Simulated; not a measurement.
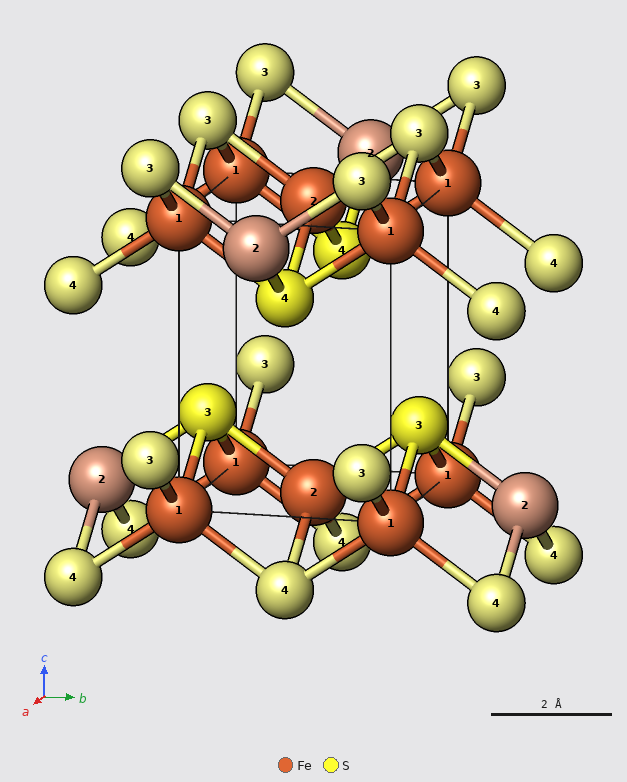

**Figure 1.** The input geometry (ball-and-stick view of the cell of the calculation, seen slightly off an axis; neighbours outside the cell are drawn fainter; atoms are numbered from 1 in the order of the input).

**Single-point calculation of FeS**

- system: FeS (4 atoms in the cell)
- method: DFT PBE+D3(BJ), scalar-relativistic, plane waves, PAW, no spin polarisation

The structure derives from an entry of the Crystallography Open Database. It belongs to a series of runs on one base structure; here: the database's cell and atoms. Figures and captions count atoms from 1; the log counts them from 0 in places.

Input
```yaml
crystal:
  lattice:
    - [3.6802, 0.0, 0.0]
    - [0.0, 3.6802, 0.0]
    - [0.0, 0.0, 5.0307]
  atoms:
    - { symbol: Fe, position: [0.0, 0.0, 0.0] }
    - { symbol: Fe, position: [0.5, 0.5, 0.0] }
    - { symbol: S, position: [0.5, 0.0, 0.2523] }
    - { symbol: S, position: [0.0, 0.5, 0.7477] }
basis:
  ecutwfc: 420
kpoints:
  mp_grid: { grid: [12, 12, 8] }
hamiltonian:
  xc: pbe
  dispersion: d3bj
scf:
  occupations: { method: gaussian, width: 0.1 }
output:
  forces: true
  stress: true
  eigenvalues: true
  populations: true
```

Run on 1 thread of Intel Xeon (Granite Rapids), 192 GiB of memory available, shared host.

Launch command:
```bash
dft run input.yaml --threads 1 --pin off --max-ram 2560MiB --backend cpu --events-out ev --progress --plain --runs-dir out
```

The program's output
```
Engine: dft, x86_64-unknown-linux-gnu
Pseudopotentials: kind: paw
Pseudopotential: Fe, paw, valence charge 16, recommended cutoff 420 eV (normal), Fe.paw
Pseudopotential: S, paw, valence charge 6, recommended cutoff 420 eV (normal), S.paw
Functional definition: PBE
  parameter kappa = 0.804
  parameter beta = 0.06672455060314922
  exchange = pbe_x(kappa = kappa, mu = beta*pi^2/3)
  correlation = pbe_c(beta = beta)
Crystal: 4 atoms, lattice volume = 68.135 Å³
Basis set: ecut = 420 eV, 1329 PW (Γ), exchange–correlation on 50×50×72 points (8 copies of the dense FFT grid, shifted against one another)
Bands: 27, of which v1, the nominal top of the filled ones, is band 22 counted from 1 (21 counted from 0)
Symmetry: 16 space group operations
Space group: P4/nmm (ITA 129), of the structure as read, at distance tolerance 4.1e-5 Å
k-points: 140 of 1152
Non-local potential: Fe, projectors of the file, l = 0: 3, l = 1: 2, l = 2: 3, l = 3: 1
Non-local potential: S, projectors of the file, l = 0: 2, l = 1: 2, l = 2: 2
PAW form: soft (Blöchl's): semilocal exchange-correlation on the pseudo side does not see the compensation charge
PAW one-centre angular grid: Fe, 590 points (default); XC on 64 Gauss nodes
PAW one-centre angular grid: S, 110 points (default); XC on 64 Gauss nodes
Initial density: superposition of atomic densities (neutral atoms: chi_scale 0, normalization atom), corrected by the library's trained network
Initial wavefunctions: pseudopotential atomic-orbital guess
Functional: x = pbe(κ = 0.804, μ = 0.2195149727645171), c = pbe(β = 0.06672455060314922)
SCF iter   1: F=—  HF=-10768.088561 eV  |F-HF|=—  |Δ(HF+E_count)|=         —  Δρ=4.23e-3  dr2=3.58e-3  ethr=1.77e-3  ⟨swp⟩=5.1  Hψ=15710  notcnv=0
preconditioner: auto → LDOS  [metal: Δε(μ)=0.006 eV  Ē_g=6.429 eV  σ=0.100 eV  W_gap=0.04  n_scr=20 (ndim 8)  ℏωp=23.8 eV  f_vac=0.052  D(μ)=2.41/eV (n_scr^D=20)  β→1.0]
SCF iter   2: F=—  HF=-10768.089928 eV  |F-HF|=—  |Δ(HF+E_count)|=   1.37e-3  Δρ=3.96e-3  dr2=4.43e-3  ethr=8.14e-6  ⟨swp⟩=2.0  Hψ=8433  notcnv=0
SCF iter   3: F=—  HF=-10768.088381 eV  |F-HF|=—  |Δ(HF+E_count)|=   1.55e-3  Δρ=1.41e-3  dr2=1.06e-3  ethr=8.14e-6  ⟨swp⟩=2.0  Hψ=6852  notcnv=0
SCF iter   4: F=—  HF=-10768.088254 eV  |F-HF|=—  |Δ(HF+E_count)|=   1.27e-4  Δρ=4.36e-4  dr2=6.30e-5  ethr=2.40e-6  ⟨swp⟩=2.0  Hψ=4673  notcnv=0
SCF iter   5: F=—  HF=-10768.088309 eV  |F-HF|=—  |Δ(HF+E_count)|=   5.52e-5  Δρ=4.94e-5  dr2=1.56e-6  ethr=1.43e-7  ⟨swp⟩=2.0  Hψ=4026  notcnv=0
SCF iter   6: F=-10768.088309 eV  HF=-10768.088309 eV  |F-HF|=8.76e-9  |Δ(HF+E_count)|=   2.95e-7  Δρ=1.33e-5  dr2=5.76e-8  ethr=2.27e-10  ⟨swp⟩=6.0  Hψ=17965  notcnv=0
SCF 1 converged in 6 iterations: F = -10768.088309 eV  dr2 = 5.76e-8
  greatest PAW one-centre occupation: 1.000 electrons in one spin orbital (limit 2), on the Fe atom at site 1 (counted from 0), in its partial waves of l = 1
SCF converged after 6 iterations
Free energy (F): -10768.088309 eV
Harris-Foulkes:  -10768.088309 eV  (|F-HF|=8.76e-9)
Internal energy: -10768.076094 eV  (E = F + TS)
E sigma→0 (E₀):  -10768.082201 eV
Entropy (-TS):   -0.012215 eV (-3.054 meV/atom)
Fermi energy:    9.529843 eV
--- Per-component energies (eV) ---
  E_band       = -684.388456
  E_kinetic    = 919.901670
  E_local      = -7499.333713  (includes V_loc(G=0)·N_el)
  E_nonlocal   = 491.086629
  E_hartree    = 3244.041435
  E_xc         = -429.704760
  E_vxc        = -478.239723  (∫ρ·V_xc dr)
  E_paw        = -3931.695143  (= ΣΔE_a)
  E_vpaw       = -605.892908  (= ΣTr[D̂ρ^β])
  E_aug_tail   = 0.001524  (compensation charges beyond the density's cutoff)
  E_ewald      = -3561.205684
  E_disp       = -1.168051  (pairwise vdW)
  E_smearing   = -0.012215  (= −TS)
  E_closure    = -0.000000  (closes the sum)
  Σ components = -10768.088309   (vs F -10768.088309, Δ=0.00e0)
--- Forces (eV/Å), atoms counted from 1 ---
  atom   1  Fe     0.00000000     0.00000000    -0.00000000
  atom   2  Fe     0.00000000     0.00000000     0.00000000
  atom   3  S      0.00000000     0.00000000    -1.51655139
  atom   4  S      0.00000000     0.00000000     1.51655139
  max |Σ_I F_I| component: 2.22e-16 eV/Å
--- Stress (GPa, compression-positive) ---
      -13.174545       0.000000       0.000000
        0.000000     -13.174545       0.000000
        0.000000       0.000000      -9.756149
  P = ⅓ Tr σ = -12.0351 GPa (-120.351 kbar)
--- Band table (eV; the first three rows and the last of 140) ---
  k-point 0: bands = ["-77.2254", "-77.1895", "-43.4824", "-43.4824", "-43.3269", "-43.3269", "-43.1391", "-43.1009", "-5.1962", "-3.7466", "3.5628", "5.0749", "5.1104", "5.1104", "5.6045", "5.6045", "6.6746", "8.8965", "9.2381", "9.5053", "9.7530", "9.7530", "10.3645", "10.4568", "11.8766", "11.8766", "12.8579"]
  k-point 1: bands = ["-77.2254", "-77.1895", "-43.4824", "-43.4824", "-43.3269", "-43.3269", "-43.1391", "-43.1009", "-5.1570", "-3.8005", "3.5960", "5.0299", "5.0619", "5.0619", "5.6622", "5.6622", "6.6751", "8.9139", "9.2341", "9.5048", "9.7697", "9.7697", "10.3645", "10.4033", "11.8100", "11.8100", "13.1400"]
  k-point 2: bands = ["-77.2254", "-77.1895", "-43.4823", "-43.4823", "-43.3269", "-43.3269", "-43.1391", "-43.1009", "-5.0473", "-3.9451", "3.6894", "4.9050", "4.9724", "4.9724", "5.7744", "5.7744", "6.6766", "8.9567", "9.2010", "9.5036", "9.8145", "9.8145", "10.3645", "10.3685", "11.6491", "11.6491", "13.7997"]
  k-point 139: bands = ["-77.2072", "-77.2072", "-43.5050", "-43.5050", "-43.3112", "-43.3112", "-43.1193", "-43.1193", "-3.7776", "-3.7776", "3.6327", "3.6327", "5.0058", "5.0058", "5.9330", "5.9330", "7.8641", "7.8641", "7.9093", "7.9093", "8.8463", "8.8463", "9.2232", "9.2232", "10.6335", "10.6335", "16.4164"]
--- Löwdin populations: 4 sites ---
  site symbol       q [e]
     0     Fe     15.6308
     1     Fe     15.6308
     2      S      6.1043
     3      S      6.1043
  spilling = 0.012042 (of n_electrons = 44.000000)
```

File populations.tsv
```
# site	symbol	l	j	q
# orbitals = lowdin
# n_electrons = 44.000000
# spilling = 0.012042
0	Fe	0_3S	-	1.986556
0	Fe	0_4S	-	0.537022
0	Fe	1_3P	-	5.995827
0	Fe	2_3D	-	7.111357
1	Fe	0_3S	-	1.986556
1	Fe	0_4S	-	0.537022
1	Fe	1_3P	-	5.995827
1	Fe	2_3D	-	7.111357
2	S	0_3S	-	1.795651
2	S	1_3P	-	4.308668
3	S	0_3S	-	1.795651
3	S	1_3P	-	4.308668
```

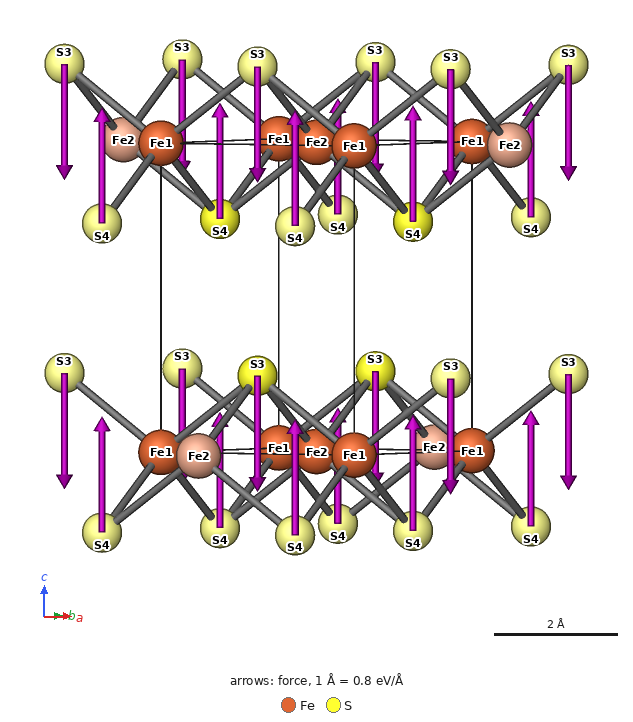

**Figure 2.** Forces on the atoms as pink arrows (ball-and-stick view of the cell of the calculation, seen at an oblique angle; neighbours outside the cell are drawn fainter; atoms are numbered from 1 in the order of the input). The largest act on S3, S4 (1.52 eV/Å). The geometry is not a stationary point of this energy.

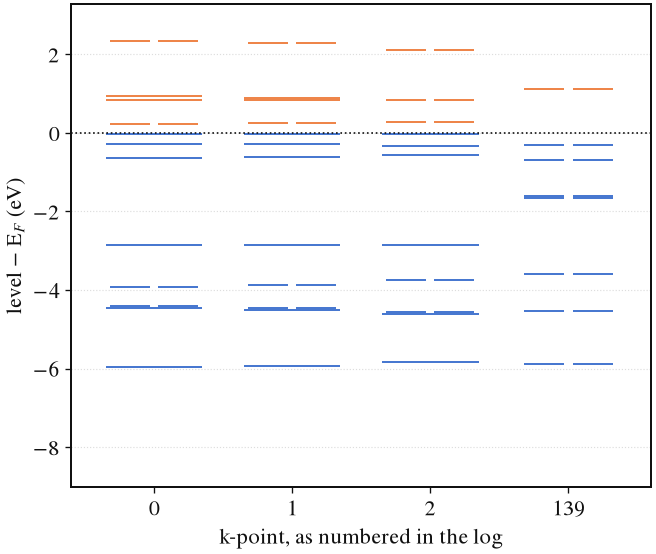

**Figure 3.** Kohn–Sham levels near the Fermi level (dotted) at the few k-points that the log prints; levels within 0.02 eV of each other stand side by side. The system is metallic on the full mesh.

Results in brief

- outcome: converged
- space group (tolerance 0.01 Å): P4/nmm (129)
- electrons treated: 44
- free energy: −10768.0883 eV
- Fermi energy: 9.530 eV
- gap on the k-point mesh: none (metallic)
- pressure: −12.04 GPa
- largest force (length of the vector): 1.517 eV/Å
- wall time: 9.6 s
- peak memory: 0.51 GiB

The run has no spin polarisation, so a magnetic state may lie lower. The cell is under a tension of 12.0 GPa at this level, so it is not at its equilibrium volume.
